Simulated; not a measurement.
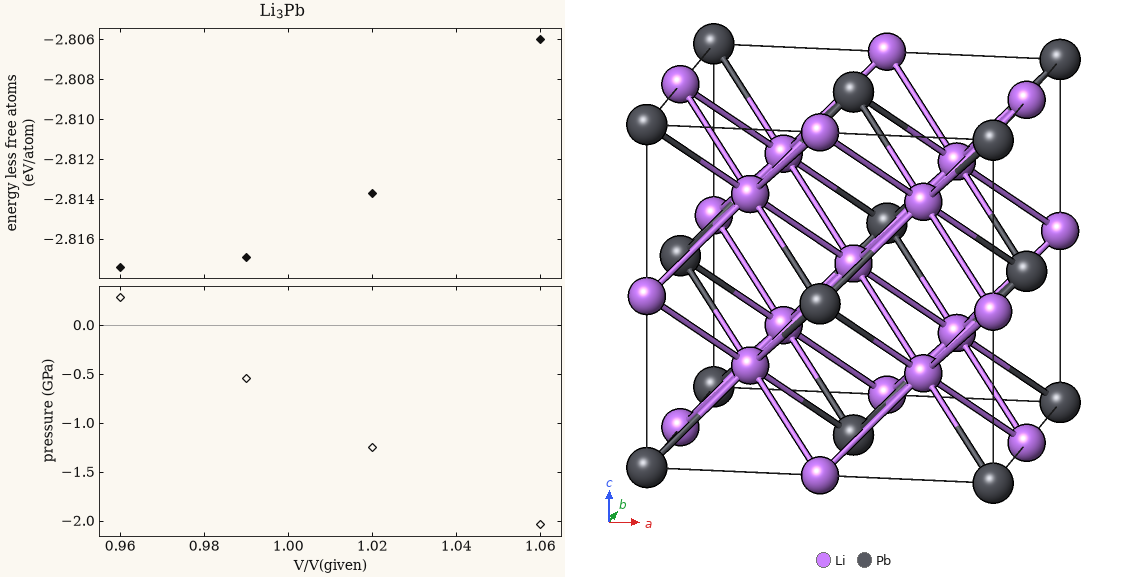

Energy less free atoms and pressure against V/V(given) for Li₃Pb, space group Fm-3m (No. 225). The conventional cell is drawn beside the plot.

V(given) is 18.69 Å³/atom.

The energy less free atoms rises from −2.8174 eV/atom at V/V(given) 0.96 to −2.8060 eV/atom at 1.06. The pressure falls from 0.286 GPa at V/V(given) 0.96 to −2.040 GPa at 1.06, and changes sign near 0.97.

Calculation: periodic Kohn-Sham DFT of a crystal at fixed atoms, scaled to the stated factor times the given cell; pressure positive in compression, energy less spherical unpolarised free atoms. Level: PBEsol, no spin-orbit coupling.

- method: all-electron LAPW
- relativity: scalar
- k mesh: 11×11×11
- occupations: Fermi–Dirac
- smearing width: 0.05 eV
- basis error target: 1 (meV/atom)
- nucleus: Gaussian

Cell as given: a = 4.728 Å, b = 4.728 Å, c = 4.728 Å, α = 60.00°, β = 60.00°, γ = 60.00°; 4 atoms.

Keep in mind: no spin-orbit coupling on heavy atoms.

Timing: 4 timed runs behind this (inputs of 4 atoms) took 19 to 20 s of wall time each, on one thread of Arm Neoverse V1. Launch command: `dft run input.yaml --threads 1 --pin off --max-ram 4096MiB --backend cpu --events-out ev --progress --plain --runs-dir out`. The hosts were shared with other jobs. The program was a development build.
